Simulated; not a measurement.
System: Y₂In, space group P6_3/mmc (No. 194).

Starting cell:
```
CELL_PARAMETERS angstrom
5.39211 0.00000 0.00000
-2.69605 4.66970 0.00000
0.00000 0.00000 6.77536
ATOMIC_POSITIONS crystal
Y 0.33333 0.66667 0.75000
Y 0.66667 0.33333 0.25000
Y 0.00000 0.00000 0.00000
Y 0.00000 0.00000 0.50000
In 0.33333 0.66667 0.25000
In 0.66667 0.33333 0.75000
```

One of the inputs:
```
crystal:
  lattice:
    - [5.3700015509, 0.0, 0.0]
    - [-2.6850007755, 4.6505577615, 0.0]
    - [0.0, 0.0, 6.79]
  atoms:
    - { symbol: "Y", position: [0.3333333333, 0.6666666667, 0.75] }
    - { symbol: "Y", position: [0.6666666667, 0.3333333333, 0.25] }
    - { symbol: "Y", position: [0.0, 0.0, 0.0] }
    - { symbol: "Y", position: [0.0, 0.0, 0.5] }
    - { symbol: In, position: [0.3333333333, 0.6666666667, 0.25] }
    - { symbol: In, position: [0.6666666667, 0.3333333333, 0.75] }
basis:
  ecutwfc: 500
kpoints:
  mp_grid: { grid: [9, 9, 6] }
hamiltonian:
  xc: r2scan
scf:
  occupations: { method: gaussian, width: 0.1 }
output:
  forces: true
  stress: true
  eigenvalues: true
relax:
  adjacent_minimum: "off"
  f_tol: 0.005
  max_steps: 80
  cell: { stress_tol: 0.05 }
```

Run as:
```bash
dft run input.yaml --threads 1 --pin off --max-ram 2560MiB --backend cpu --events-out ev --progress --plain --runs-dir out
```

Calculation: third-order Birch-Murnaghan fit to density functional energies at scaled volumes of the given relaxed cell, shape and atoms relaxed at each volume (as far as symmetry leaves them free); energies count from the fitted minimum; plane waves with PAW datasets, Γ-centred k mesh. Level: r2SCAN, no spin polarisation.

- wave cutoff: 500 eV
- k mesh: 9×9×6
- occupations: Gaussian
- smearing width: 0.1 eV

Predict the energy above the minimum against volume. The volume takes the values 26.727, 27.580, 28.433, 29.286, 30.139 Å³/atom.

A third-order Birch–Murnaghan fit gives V0 = 28.43 Å³/atom, B0 = 56.9 GPa and B′ = 3.8. The energy above the minimum is 20.0 meV/atom at volume 26.727 Å³/atom and 16.6 meV/atom at 30.139 Å³/atom; the lowest computed point is at volume 28.433 Å³/atom (0.0 meV/atom), and no other minimum shows. The solid is metallic at every point.

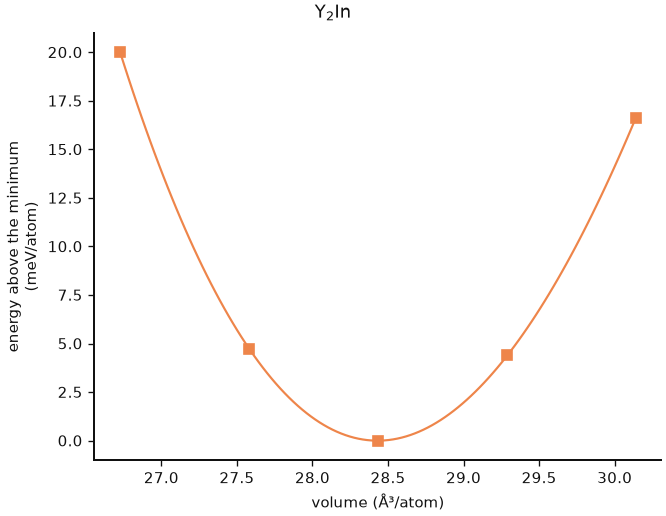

Wall time of the runs with 6 atoms in the input, where recorded: r2SCAN fixed-volume relaxation (4 runs), 2.2 to 2.6 min each; r2SCAN cell relaxation, 2.9 min. They ran on one thread of Arm Neoverse V1. Each time covers all that its run computed. The hosts were shared with other jobs. The program was a development build.
